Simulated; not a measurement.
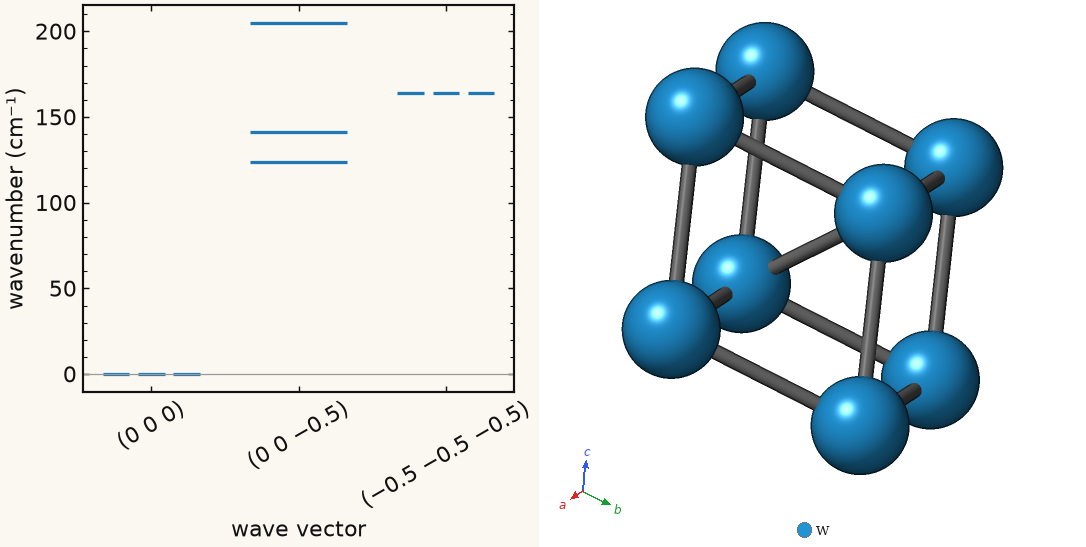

How it was computed, with an electronic-structure code: harmonic phonon frequencies at the irreducible points of a q mesh with atoms at rest in the given cell, q in fractions of the reciprocal cell vectors, no long-range term at q = 0, imaginary frequencies are negative, the first points where there are many; plane waves with PAW datasets. Level: PBE, no spin polarisation.

- wave cutoff: 420 eV
- k mesh: 20×20×20
- occupations: Fermi–Dirac
- smearing width: 0.15 eV
- volume relative to the relaxed cell: 1.02
- phonon method: linear response
- q mesh: 2×2×2

Starting cell:
```yaml
crystal:
  lattice:
    - [-1.60243, 1.60243, 1.60243]
    - [1.60243, -1.60243, 1.60243]
    - [1.60243, 1.60243, -1.60243]
  atoms:
    - { symbol: W, position: [0.00000, 0.00000, 0.00000] }
```

Phonon frequencies at several wave vectors (in fractions of the reciprocal vectors of the given cell) for W, space group Im-3m (No. 229). Imaginary frequencies are drawn as negative. The cell is drawn beside the plot.

No frequency is imaginary, so the structure is stable to these displacements at the wave vectors computed. The highest mode among the wave vectors computed lies at 205.0 cm⁻¹, at (0 0 −0.5).

Caveats: levels loosely converged; metal sensitive to the k mesh.

Input of the run:
```
crystal:
  lattice:
    - [-1.6024302417, 1.6024302417, 1.6024302417]
    - [1.6024302417, -1.6024302417, 1.6024302417]
    - [1.6024302417, 1.6024302417, -1.6024302417]
  atoms:
    - { symbol: W, position: [0.0, 0.0, 0.0] }
basis:
  ecutwfc: 420
kpoints:
  mp_grid: { grid: [20, 20, 20] }
hamiltonian:
  xc: pbe
scf:
  occupations: { method: fermi_dirac, width: 0.15 }
output:
  eigenvalues: true
phonons:
  method: dfpt
  eigenvectors: true
  qmesh: [2, 2, 2]
  temperatures: { t_max: 1000, t_step: 100 }
  qpath:
    path:
      - [[0.0, 0.0, 0.0], [0.5, -0.5, 0.5], [0.0, 0.0, 0.5], [0.0, 0.0, 0.0], [0.25, 0.25, 0.25], [0.5, -0.5, 0.5]]
      - [[0.25, 0.25, 0.25], [0.0, 0.0, 0.5]]
    npoints: 8
```

Launched with:
```bash
dft run input.yaml --threads 1 --pin off --max-ram 1228MiB --backend cpu --events-out ev --progress --plain --runs-dir out
```

A run of the PBE phonon calculation behind this took 81 s on one thread of Arm Neoverse V1, with a peak memory of 1.1 GiB. The host was shared, and the program was a development build.
